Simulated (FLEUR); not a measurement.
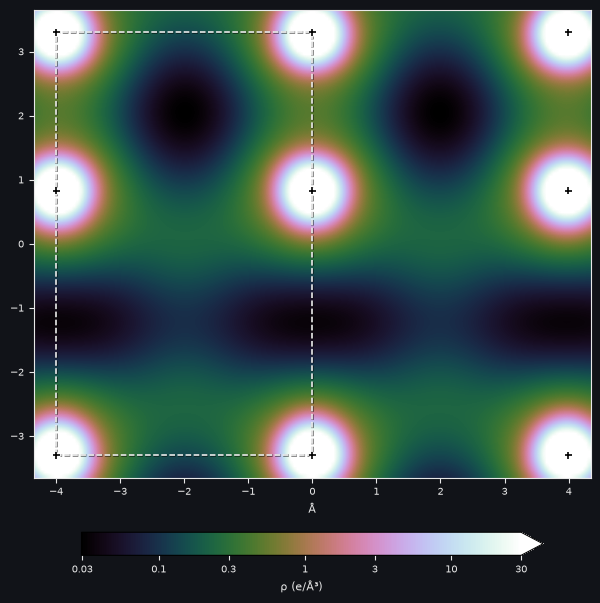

The electron density on a plane through atoms (crosses mark nuclei in the plane).

Method: Kohn-Sham DFT of a periodic cell, PBEsol, all-electron (FLEUR MaX-R8.1 (later development tree)).

Candidates:
A. AlRh, a = 2.98 Å, b = 2.98 Å, c = 2.98 Å, α = 90.00°, β = 90.00°, γ = 90.00°. Space group P1; a structure from a database of computed crystals, not necessarily the ambient phase; changed on purpose from its base cell (atoms moved at random by about 0.05 A); not relaxed (largest force 0.7 eV/Å).
B. Ge, a = 4.00 Å, b = 4.00 Å, c = 6.60 Å, α = 90.00°, β = 90.00°, γ = 120.00°. Space group P6₃/mmc; a cell that goes back to a database of computed crystals (as listed there, or changed since), not necessarily the ambient phase.
C. SnSe2, a = 3.81 Å, b = 3.81 Å, c = 6.14 Å, α = 90.00°, β = 90.00°, γ = 120.00°. Space group P-3m1; not relaxed (largest force 0.6 eV/Å).

> Which system is this?

Candidate B: Ge on the (010) plane of the conventional cell, which holds Ge. Ge–Ge (2.47 Å): ρ is about 0.49 e/Å³ halfway.

Cost: 3 timed runs behind this (PBEsol single point; inputs of 2 to 4 atoms) took 76 s to 24 min of wall time each, on 1 to 4 threads or MPI ranks of Arm Neoverse V2 or Intel Xeon Platinum 8488C (Sapphire Rapids). Launch command of the longest: `inpgen -f crystal.txt -profile fastHighL; fleur_MPI`. The hosts were shared, so the times are rough.
